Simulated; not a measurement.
**Geometry relaxation of Nb2N (part 1 of 2)**

The run: geometry relaxation of Nb2N (P-3m1, 3 atoms in the cell). Method and program: DFT LDA, scalar-relativistic, plane waves, PAW, PAW set soft_1, no spin polarisation.

The structure derives from a Materials Project entry.

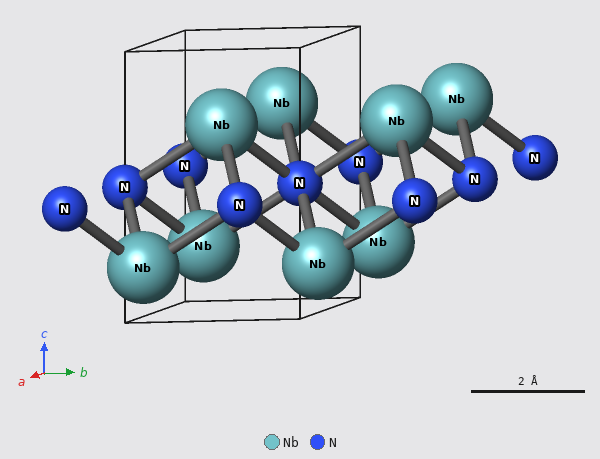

**Figure 1.** The structure as given in the input (ball-and-stick view of the cell of the calculation, repeated 2 × 2 × 1, seen slightly off an axis). An atom can appear more than once, as a periodic image.

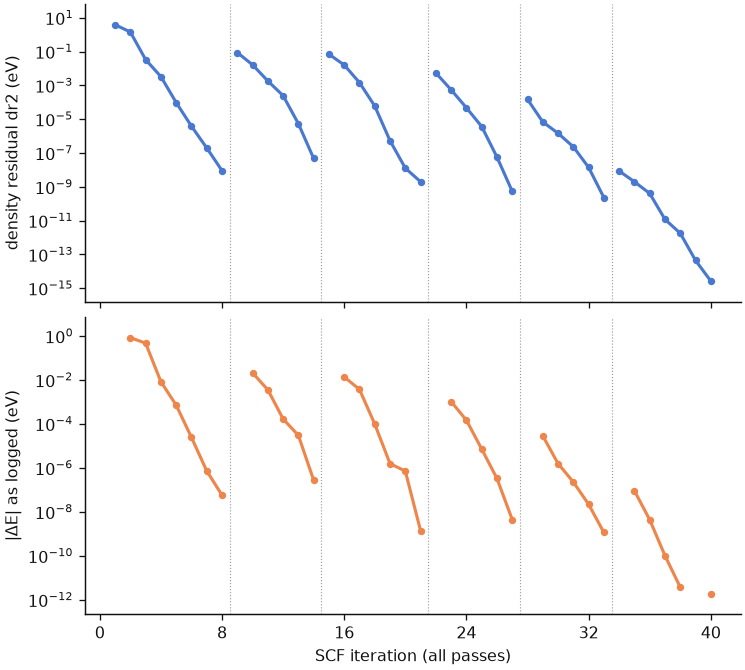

**Figure 2.** Convergence of the self-consistent field: density residual dr2 and size of the energy change against the SCF iteration. The dotted lines part the SCF passes of the relaxation: geometry steps, rejected trials and re-solves on a re-selected basis. The 6 passes take 6 to 8 iterations each, 40 in all.

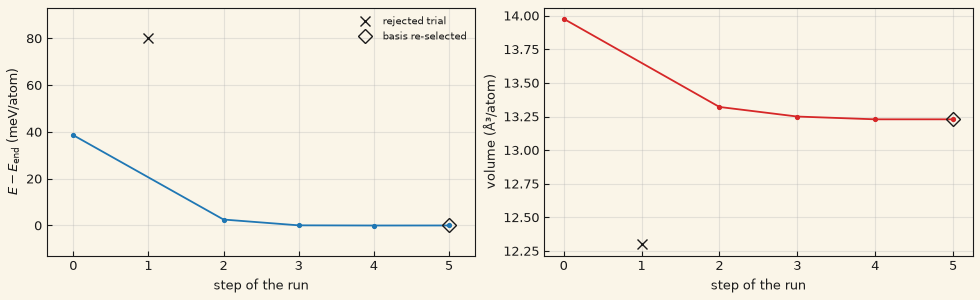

**Figure 3.** Progress of the relaxation, step by step (the first geometry is step 0 here and step 1 in the log).

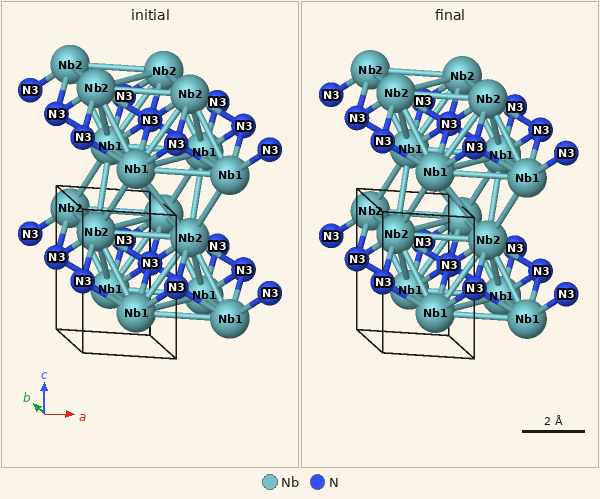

**Figure 4.** Before (left) and after (right) the relaxation, at one scale (ball-and-stick view of the cell of the calculation, repeated 2 × 2 × 2, seen slightly off an axis). The energy falls by 38.6 meV per atom in 4 geometry steps. Largest force component: 0.72 eV/Å at the start, 0.0043 eV/Å at the end. Pressure: −14.61 GPa at the start and −0.01 GPa at the end. The line search rejected the trial step at point 1 (counted from 0) and went back. The largest moves relative to the cell, 0.011 Å, are those of Nb1 and Nb2. N stays in place. The volume changes by −5.4 %, with a = b 3.157 → 3.098 Å (−1.9 %), c 4.857 → 4.774 Å (−1.7 %). Among the contacts that change: Nb1–Nb2 3.018 → 2.947 Å, Nb1–Nb1 3.157 → 3.098 Å, Nb1–N3 2.184 → 2.138 Å. The space group stays P-3m1 (No. 164). A last SCF at the same geometry on a re-selected plane-wave basis shifts the energy by +0.0 meV per atom. (Atoms are counted from 1 in the order of the input.)

The input and output of the run follow.

**The input**
```yaml
crystal:
  lattice:
    - [3.1574200603, 0.0, 0.0]
    - [-1.5787100301, 2.7344059826, 0.0]
    - [0.0, 0.0, 4.856693]
  atoms:
    - { symbol: Nb, position: [0.66666667, 0.33333333, 0.25242] }
    - { symbol: Nb, position: [0.33333333, 0.66666667, 0.74758] }
    - { symbol: "N", position: [0.0, 0.0, 0.5] }
basis:
  ecutwfc: 520.0
kpoints:
  mp_grid: { grid: [9, 9, 4] }
hamiltonian:
  xc: lda
  pseudopotentials: { kind: paw, paw: { folder: soft_1 } }
scf:
  occupations: { method: gaussian, width: 0.1 }
output:
  forces: true
  stress: true
  eigenvalues: true
relax:
  adjacent_minimum: "off"
  f_tol: 0.05
  max_steps: 80
  cell: { stress_tol: 0.5 }
```

Command:
```bash
dft run input.yaml --threads 4 --pin off --max-ram 8192MiB --backend cpu --events-out ev --progress --plain --runs-dir out
```

**Log**
```
Warning: [file] the record states the generating functional pbe (its physics header spells it `PBE`), which answers neither for hamiltonian.xc's functional nor for the lda family's — results may be inconsistent (PPs are generated against a specific XC)
Warning: [file] the record states the generating functional pbe (its physics header spells it `PBE`), which answers neither for hamiltonian.xc's functional nor for the lda family's — results may be inconsistent (PPs are generated against a specific XC)
Engine: dft, aarch64-unknown-linux-gnu
Pseudopotentials: kind: paw
Pseudopotential: Nb, paw, valence charge 13, recommended cutoff 420 eV (normal), [file]
Pseudopotential: N, paw, valence charge 5, recommended cutoff 420 eV (normal), [file]
Functional definition: SPW92
  exchange = slater_x
  correlation = pw_c
Crystal: 3 atoms, lattice volume = 41.931 Å³
Basis set: ecut = 520 eV, 1105 PW (Γ)
Bands: 20, of which v1, the nominal top of the filled ones, is band 16 counted from 1 (15 counted from 0)
Symmetry: 12 space group operations
Space group: P-3m1 (ITA 164), of the structure as read, at distance tolerance 3.5e-5 Å
k-points: 43 of 324
Non-local potential: Nb, projectors of the file, l = 0: 3, l = 1: 2, l = 2: 2, l = 3: 1
Non-local potential: N, projectors of the file, l = 0: 2, l = 1: 2, l = 2: 1
PAW form: soft (Blöchl's): semilocal exchange-correlation on the pseudo side does not see the compensation charge
PAW frozen core: Nb, regenerated for the run's functional, and the local potential with it (the file was generated under x = pbe(κ = 0.804, μ = 0.2195149727645171), c = pbe(β = 0.06672455060314922))
PAW frozen core: N, regenerated for the run's functional, and the local potential with it (the file was generated under x = pbe(κ = 0.804, μ = 0.2195149727645171), c = pbe(β = 0.06672455060314922))
PAW one-centre angular grid: Nb, 590 points (default); XC on 64 Gauss nodes
PAW one-centre angular grid: N, 110 points (default); XC on 64 Gauss nodes
Initial density: superposition of atomic densities (chi_scale 0.1, normalization cell, long waves kept (reshape's long-wave potential 0.06 eV rms))
Initial wavefunctions: pseudopotential atomic-orbital guess
Functional: x = slater, c = lda
SCF iter   1: F=—  HF=-9263.225785 eV  |F-HF|=—  |Δ(HF+E_count)|=         —  Δρ=7.71e-2  dr2=3.86e0  ethr=3.10e-3  ⟨swp⟩=5.0  Hψ=3528  notcnv=0
preconditioner: auto → Kerker (q_TF=auto, 2.594 Å⁻¹)  [metal: Δε(μ)=0.090 eV  Ē_g=7.782 eV  σ=0.100 eV  W_gap=0.40  n_scr=10 (ndim 8)  ℏωp=22.2 eV  f_vac=0.000  D(μ)=1.30/eV (n_scr^D=8)]
SCF iter   2: F=—  HF=-9262.387092 eV  |F-HF|=—  |Δ(HF+E_count)|=   8.39e-1  Δρ=4.62e-2  dr2=1.43e0  ethr=3.10e-3  ⟨swp⟩=2.2  Hψ=1594  notcnv=0  defer=14
SCF iter   3: F=—  HF=-9261.921404 eV  |F-HF|=—  |Δ(HF+E_count)|=   4.66e-1  Δρ=6.06e-3  dr2=3.33e-2  ethr=3.10e-3  ⟨swp⟩=3.2  Hψ=1608  notcnv=0  defer=14
SCF iter   4: F=—  HF=-9261.913198 eV  |F-HF|=—  |Δ(HF+E_count)|=   8.21e-3  Δρ=1.68e-3  dr2=3.28e-3  ethr=1.07e-4  ⟨swp⟩=2.0  Hψ=1311  notcnv=0  defer=12
SCF iter   5: F=—  HF=-9261.912492 eV  |F-HF|=—  |Δ(HF+E_count)|=   7.07e-4  Δρ=4.94e-4  dr2=9.60e-5  ethr=1.06e-5  ⟨swp⟩=2.0  Hψ=1100  notcnv=0  defer=12
SCF iter   6: F=—  HF=-9261.912467 eV  |F-HF|=—  |Δ(HF+E_count)|=   2.42e-5  Δρ=9.38e-5  dr2=3.83e-6  ethr=3.10e-7  ⟨swp⟩=2.0  Hψ=1172  notcnv=0  defer=12
SCF iter   7: F=—  HF=-9261.912467 eV  |F-HF|=—  |Δ(HF+E_count)|=   7.18e-7  Δρ=1.97e-5  dr2=1.99e-7  ethr=1.24e-8  ⟨swp⟩=2.0  Hψ=1078  notcnv=0  defer=12
SCF iter   8: F=-9261.912467 eV  HF=-9261.912467 eV  |F-HF|=4.20e-9  |Δ(HF+E_count)|=   5.72e-8  Δρ=4.39e-6  dr2=9.04e-9  ethr=3.23e-10  ⟨swp⟩=6.5  Hψ=3744  notcnv=0
SCF 1 converged in 8 iterations: F = -9261.912467 eV  dr2 = 9.04e-9
  greatest PAW one-centre occupation: 0.997 electrons in one spin orbital (limit 2), on the Nb atom at site 1 (counted from 0), in its partial waves of l = 0
relax step   1: F+E_penalty+E_count = -9261.91246652 eV  Δ(F+E_penalty+E_count) = +0.000e0 eV  max|allowed force component| = 7.181e-1 eV/Å  Δτ_max = 0.0000 Å  P = -14.610 GPa  Ω = 41.931 Å³  (8 SCF iters, dr2 threshold 1.00e-7 eV, accepted)
Crystal: 3 atoms, lattice volume = 36.899 Å³
Basis set: ecut = 520 eV, 1001 PW (Γ)
Initial density: handed on by an earlier stage of this run
Initial wavefunctions: those handed on with the density
iter 1 solved again at ethr=2.81e-4 eV; its pass at ethr=3.10e-3 eV (dr2=8.71e-2 eV) is discarded
SCF iter   1: F=—  HF=-9261.811848 eV  |F-HF|=—  |Δ(HF+E_count)|=         —  Δρ=1.51e-2  dr2=8.76e-2  ethr=2.81e-4  ⟨swp⟩=1.0  Hψ=5379  notcnv=0
preconditioner: auto → none  [insulator: Δε(μ)=0.205 eV  Ē_g=7.973 eV  σ=0.100 eV  W_gap=0.70  n_scr=8 (ndim 8)  ℏωp=23.7 eV  f_vac=0.000  D(μ)=1.04/eV (n_scr^D=2)  ε∞_Penn≈9.8]
SCF iter   2: F=—  HF=-9261.791038 eV  |F-HF|=—  |Δ(HF+E_count)|=   2.08e-2  Δρ=6.24e-3  dr2=1.64e-2  ethr=2.81e-4  ⟨swp⟩=2.0  Hψ=1442  notcnv=0
SCF iter   3: F=—  HF=-9261.787503 eV  |F-HF|=—  |Δ(HF+E_count)|=   3.54e-3  Δρ=3.15e-3  dr2=1.82e-3  ethr=5.30e-5  ⟨swp⟩=2.1  Hψ=1295  notcnv=0
SCF iter   4: F=—  HF=-9261.787336 eV  |F-HF|=—  |Δ(HF+E_count)|=   1.67e-4  Δρ=1.19e-3  dr2=2.46e-4  ethr=5.89e-6  ⟨swp⟩=1.2  Hψ=972  notcnv=0
SCF iter   5: F=—  HF=-9261.787306 eV  |F-HF|=—  |Δ(HF+E_count)|=   2.97e-5  Δρ=1.89e-4  dr2=5.40e-6  ethr=7.94e-7  ⟨swp⟩=2.6  Hψ=1135  notcnv=0
SCF iter   6: F=-9261.787307 eV  HF=-9261.787307 eV  |F-HF|=2.42e-9  |Δ(HF+E_count)|=   2.74e-7  Δρ=2.24e-5  dr2=4.75e-8  ethr=9.68e-10  ⟨swp⟩=3.5  Hψ=3540  notcnv=0
SCF 2 converged in 6 iterations: F = -9261.787307 eV  dr2 = 4.75e-8
relax step   2: F+E_penalty+E_count = -9261.78730660 eV  Δ(F+E_penalty+E_count) = +1.252e-1 eV  max|allowed force component| = 1.233e0 eV/Å  Δτ_max = 0.0526 Å  P = +19.909 GPa  Ω = 36.899 Å³  energy of the carried Pulay correction = +1.032e-4 eV  (6 SCF iters, dr2 threshold 3.00e-7 eV, rejected (line search))
Crystal: 3 atoms, lattice volume = 39.963 Å³
Basis set: ecut = 520 eV, 1085 PW (Γ)
iter 1 solved again at ethr=2.26e-4 eV; its pass at ethr=3.10e-3 eV (dr2=7.01e-2 eV) is discarded
SCF iter   1: F=—  HF=-9262.038058 eV  |F-HF|=—  |Δ(HF+E_count)|=         —  Δρ=1.10e-2  dr2=6.97e-2  ethr=2.26e-4  ⟨swp⟩=1.0  Hψ=5583  notcnv=0
preconditioner: auto → none  [insulator: Δε(μ)=0.170 eV  Ē_g=7.640 eV  σ=0.100 eV  W_gap=0.59  n_scr=10 (ndim 8)  ℏωp=22.7 eV  f_vac=0.000  D(μ)=1.20/eV (n_scr^D=2)  ε∞_Penn≈9.9]
SCF iter   2: F=—  HF=-9262.024495 eV  |F-HF|=—  |Δ(HF+E_count)|=   1.36e-2  Δρ=5.17e-3  dr2=1.60e-2  ethr=2.25e-4  ⟨swp⟩=2.1  Hψ=1502  notcnv=0
SCF iter   3: F=—  HF=-9262.020829 eV  |F-HF|=—  |Δ(HF+E_count)|=   3.67e-3  Δρ=2.85e-3  dr2=1.45e-3  ethr=5.16e-5  ⟨swp⟩=2.1  Hψ=1290  notcnv=0
SCF iter   4: F=—  HF=-9262.020731 eV  |F-HF|=—  |Δ(HF+E_count)|=   9.74e-5  Δρ=6.19e-4  dr2=5.96e-5  ethr=4.68e-6  ⟨swp⟩=1.0  Hψ=964  notcnv=0
SCF iter   5: F=—  HF=-9262.020730 eV  |F-HF|=—  |Δ(HF+E_count)|=   1.54e-6  Δρ=7.29e-5  dr2=5.29e-7  ethr=1.92e-7  ⟨swp⟩=2.0  Hψ=1503  notcnv=0
SCF iter   6: F=—  HF=-9262.020729 eV  |F-HF|=—  |Δ(HF+E_count)|=   7.09e-7  Δρ=1.16e-5  dr2=1.27e-8  ethr=1.71e-9  ⟨swp⟩=1.1  Hψ=849  notcnv=0
SCF iter   7: F=-9262.020729 eV  HF=-9262.020729 eV  |F-HF|=1.72e-9  |Δ(HF+E_count)|=   1.36e-9  Δρ=2.40e-6  dr2=1.98e-9  ethr=9.68e-12  ⟨swp⟩=5.2  Hψ=3237  notcnv=0
SCF 3 converged in 7 iterations: F = -9262.020729 eV  dr2 = 1.98e-9
relax step   3: F+E_penalty+E_count = -9262.02072890 eV  Δ(F+E_penalty+E_count) = -1.083e-1 eV  max|allowed force component| = 3.685e-1 eV/Å  Δτ_max = 0.0012 Å  P = -2.775 GPa  Ω = 39.963 Å³  energy of the carried Pulay correction = +3.882e-5 eV  (7 SCF iters, accepted)
Crystal: 3 atoms, lattice volume = 39.750 Å³
iter 1 solved again at ethr=1.73e-5 eV; its pass at ethr=3.10e-3 eV (dr2=5.37e-3 eV) is discarded
```

Run time: a run of the LDA cell relaxation behind this (3 atoms in its input) took 5 s of wall time on 4 threads of Arm Neoverse V1, with a peak memory of 0.37 GiB. The host was shared, so the time is rough. The program was a development build.
